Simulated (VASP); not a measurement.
# Energy of AlN along an even scaling of the cell

System: AlN (P6₃mc, 4 atoms in the cell).
Method: Kohn-Sham DFT of a periodic cell, PBEsol, VASP PAW PBE potentials, recommended, no spin polarisation (VASP 6.6.1).

The 7 runs differ only in the geometry, by an even scaling of the cell at fixed fractional positions. The structure derives from an entry of the Crystallography Open Database.

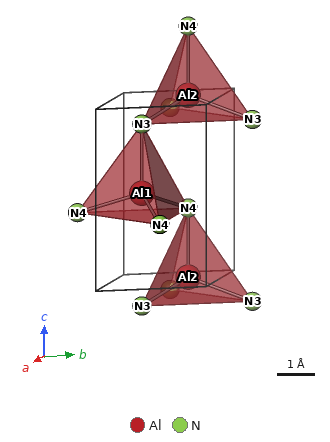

Figure 1. The structure of run 4 (polyhedral view of the cell of the calculation, seen slightly off an axis; polyhedra are completed across the faces of the cell; atoms are numbered from 1 in the order of the input).

**INCAR of run 4**
```
  PREC = Accurate
  ENCUT = 520
  EDIFF = 1E-7
  ISMEAR = -1
  SIGMA = 0.05
  LREAL = F
  LASPH = T
  NELM = 100
  ALGO = Normal
  ISIF = 2
  LWAVE = F
  LCHARG = F
  GGA = PS
  NBANDS = 16
```

**KPOINTS of run 4**
```
regular mesh
0
Gamma
  10 10 6
```

**POSCAR of run 4**
```
AlN
1.0
    3.1130000000      0.0000000000      0.0000000000
   -1.5565000000      2.6959370820      0.0000000000
    0.0000000000      0.0000000000      4.9810000000
Al N
2 2
Direct
    0.6666666667      0.3333333333      0.5000000000
    0.3333333333      0.6666666667      0.0000000000
    0.6666666667      0.3333333333      0.8800000000
    0.3333333333      0.6666666667      0.3800000000
```

Command:
```bash
cat potpaw_PBE.64/Al/POTCAR potpaw_PBE.64/N/POTCAR > POTCAR
mpirun -np 1 vasp_std > vasp.out
```

Run 3 differs from it as follows:
```diff
-    3.1130000000      0.0000000000      0.0000000000
-   -1.5565000000      2.6959370820      0.0000000000
-    0.0000000000      0.0000000000      4.9810000000
+    3.0921067530      0.0000000000      0.0000000000
+   -1.5460533765      2.6778429994      0.0000000000
+    0.0000000000      0.0000000000      4.9475694625
```

**Results, with one run withheld**

```csv
run,volume per atom (Å³),"free energy per atom, from the lowest run given (meV)",pressure (GPa),gap on the mesh (eV)
1,9.824,27.67,14.43,4.70
2,10.033,12.17,9.22,4.51
3,10.242,?,?,?
4,10.451,0.00,0.23,4.15
5,10.660,2.16,−3.65,3.98
6,10.869,9.14,−7.16,3.81
7,11.078,20.49,−10.35,3.65
```

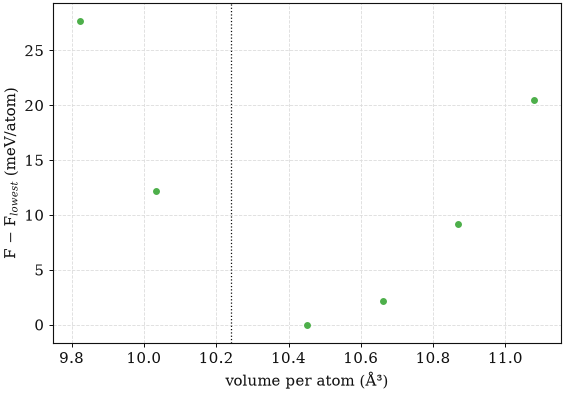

Figure 2. Free energy per atom of the runs given; the dotted line marks run 3.

Fit the runs given and predict run 3.

A cubic polynomial in V^(−2/3) (the Birch–Murnaghan form), fitted to the 6 runs given, misses them by under 0.01 meV per atom. With x = V^(−2/3) − 0.20894 Å⁻², it reads F = −0.01665 − 30.623 x + 3.4053e+05 x² − 58501 x³ (meV per atom). At run 3 it gives 3.15 meV per atom, and the run itself gives 3.15. The slope of the fit gives a pressure −dF/dV of 4.59 GPa there, and the run prints 4.50 GPa. The two needn't agree exactly: the fit is approximate, and the printed stress carries an error of its own. The fit has its minimum at 10.467 Å³ per atom, where V d²F/dV² gives 202 GPa. Cell shape and fractional positions are held, so this is the stiffness under even scaling; the relaxed bulk modulus wasn't computed. The gap on the mesh goes, without turning, from 4.70 eV in run 1 to 3.65 eV in run 7; run 3 has 4.33 eV. These are gaps of this functional on this mesh, which can miss the band edges; they aren't the measured gap.

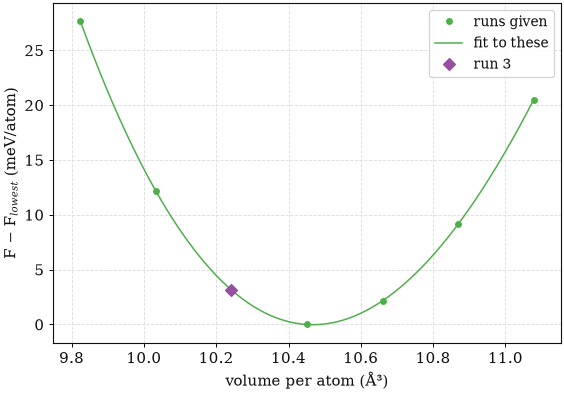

Figure 3. The fit and the withheld run.

**OSZICAR and lines of OUTCAR (run 3)**
```
N       E                     dE             d eps       ncg     rms          rms(c)
DAV:   1     0.408352885609E+02    0.40835E+02   -0.72665E+03  1792   0.894E+02
DAV:   2    -0.324540502414E+02   -0.73289E+02   -0.67202E+02  2512   0.189E+02
DAV:   3    -0.358111010850E+02   -0.33571E+01   -0.33468E+01  2248   0.418E+01
DAV:   4    -0.358310780385E+02   -0.19977E-01   -0.19976E-01  2224   0.363E+00
DAV:   5    -0.358313347479E+02   -0.25671E-03   -0.25671E-03  2216   0.415E-01    0.119E+01
DAV:   6    -0.313544438284E+02    0.44769E+01   -0.95780E+00  2136   0.225E+01    0.424E+00
DAV:   7    -0.313358038667E+02    0.18640E-01   -0.63607E-01  1984   0.555E+00    0.292E+00
DAV:   8    -0.313028644467E+02    0.32939E-01   -0.70448E-02  1968   0.224E+00    0.568E-01
DAV:   9    -0.312981584794E+02    0.47060E-02   -0.12281E-02  2360   0.826E-01    0.246E-01
DAV:  10    -0.312985068641E+02   -0.34838E-03   -0.13550E-03  1912   0.240E-01    0.150E-01
DAV:  11    -0.312984357524E+02    0.71112E-04   -0.11509E-04  2152   0.790E-02    0.317E-02
DAV:  12    -0.312984348587E+02    0.89375E-06   -0.50619E-06  2040   0.192E-02    0.581E-03
DAV:  13    -0.312984343544E+02    0.50425E-06   -0.19677E-06  2280   0.105E-02    0.363E-03
DAV:  14    -0.312984343750E+02   -0.20547E-07   -0.12533E-07  1184   0.311E-03
   1 F= -.31298434E+02 E0= -.31298434E+02  d E =-.794665E-10
[... from OUTCAR:]
  free energy    TOTEN  =       -31.29843437 eV
  energy without entropy =      -31.29843437  energy(sigma->0) =      -31.29843437
 E-fermi :   7.1684     XC(G=0): -11.1923     alpha+bet :-16.2251
  free  energy   TOTEN  =       -31.2984343750 eV
  energy  without entropy=      -31.2984343749  energy(sigma->0) =      -31.29843437
```

Timing: 6 timed runs behind this (PBEsol equation of state; inputs of 4 atoms) took 11 to 12 s of wall time each (median 12 s), on one MPI rank of Intel Xeon 6975P-C (Granite Rapids). The hosts were shared with other jobs.
